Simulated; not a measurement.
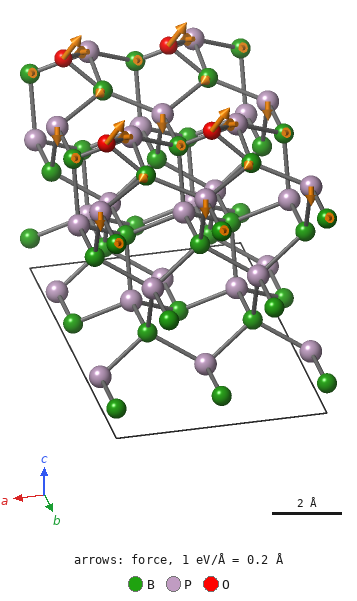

Starting geometry of a slab of composition B$_{6}$P$_{6}$O (cut from the P6_3mc phase) with the computed forces as orange arrows. A ball-and-stick model of the 2 × 2 repeat of the cell, outlined in the plane, without the vacuum, seen from a free direction.

Case: O put at a hollow B-B-P site. The slab is the (1 0 0) face of BP with O on it. 6 atoms are held fixed.

The calculation used DFT PBEsol, scalar-relativistic, plane waves, PAW.

Input
```yaml
crystal:
  lattice:
    - [3.1792999974, 0.0, 0.0]
    - [0.0, 5.2744373975, 0.0]
    - [0.0, 0.0, 25.4244939827]
  atoms:
    - { symbol: B, position: [0.0, 0.9995477486, 0.3343232713] }
    - { symbol: P, position: [0.0, 0.6254522514, 0.3343232713] }
    - { symbol: B, position: [0.5, 0.4995477486, 0.3704217225] }
    - { symbol: P, position: [0.5, 0.1254522514, 0.3704217225] }
    - { symbol: B, position: [0.5, 0.9995477486, 0.4426186249] }
    - { symbol: P, position: [0.5, 0.6254522514, 0.4426186249] }
    - { symbol: B, position: [0.0, 0.4977698818, 0.4783732624] }
    - { symbol: P, position: [0.0, 0.1264137922, 0.478528854] }
    - { symbol: B, position: [0.0, 1.0004419292, 0.5518063928] }
    - { symbol: P, position: [0.0, 0.6313459252, 0.5523463942] }
    - { symbol: B, position: [0.5, 0.467711723, 0.5737866679] }
    - { symbol: P, position: [0.5, 0.1275158099, 0.5868928705] }
    - { symbol: O, position: [0.8333333333, 0.3664998591, 0.6104921603], spin: 2.0 }
basis:
  ecutwfc: 420
kpoints:
  mp_grid: { grid: [8, 5, 1] }
hamiltonian:
  xc: pbesol
scf:
  occupations: { method: gaussian, width: 0.05 }
output:
  forces: true
  eigenvalues: true
  populations: true
  write_density: true
  write_potential: true
  elf: true
  volumetric_format: npy
magnetization:
  spin_polarized: true
relax:
  adjacent_minimum: "off"
  f_tol: 0.03
  max_steps: 70
  constraints: [{ sites: [0, 1, 2, 3, 4, 5] }]
efield:
  axis: 3
  dipole_correction: true
  ramp_width: 0.04
```

Command:
```bash
dft run input.yaml --threads 1 --pin off --max-ram 2560MiB --backend cpu --events-out ev --progress --plain --runs-dir out
```

> Is this structure relaxed? If not, where do the atoms go?

It isn't relaxed: the largest force vector, on O13, is 4.63 eV/Å. The final displacements follow the starting forces only in part (cosine between the two patterns 0.59). Over 9 geometry steps the energy falls by 3.776 eV per cell of the calculation. The largest force component left free by the constraints goes from 3.7 to 0.0016 eV/Å. The atom that moves furthest is O13 (1.19 Å at 65° to the normal (+c side)). Largest moves by element: O 1.19 Å, B 0.26 Å, P 0.23 Å. The cell stays as it was. Some distances before and after: P10–O13 2.102 → 3.000 Å, P12–O13 1.753 → 1.646 Å, B9–P12 1.942 → 1.892 Å, B7–P10 2.008 → 1.967 Å. Bond angles that change, for instance: P10–B11–O13 75.5° → 123.6°, B9–P12–O13 84.9° → 122.1°, P10–B11–O13 158.5° → 123.6°. The program noted that the starting moments weren't kept.

Limits of the set-up: the periodic images lie only 3.2 Å apart, so the values are limited by the cell's size.

Timing: the PBEsol relaxation behind this (13 atoms in its input) took 22 min of wall time on one thread of Intel Xeon Platinum 8223CL (Skylake/Cascade Lake), with a peak memory of 1.2 GiB. The host was shared, so the time is rough. The program was a development build.
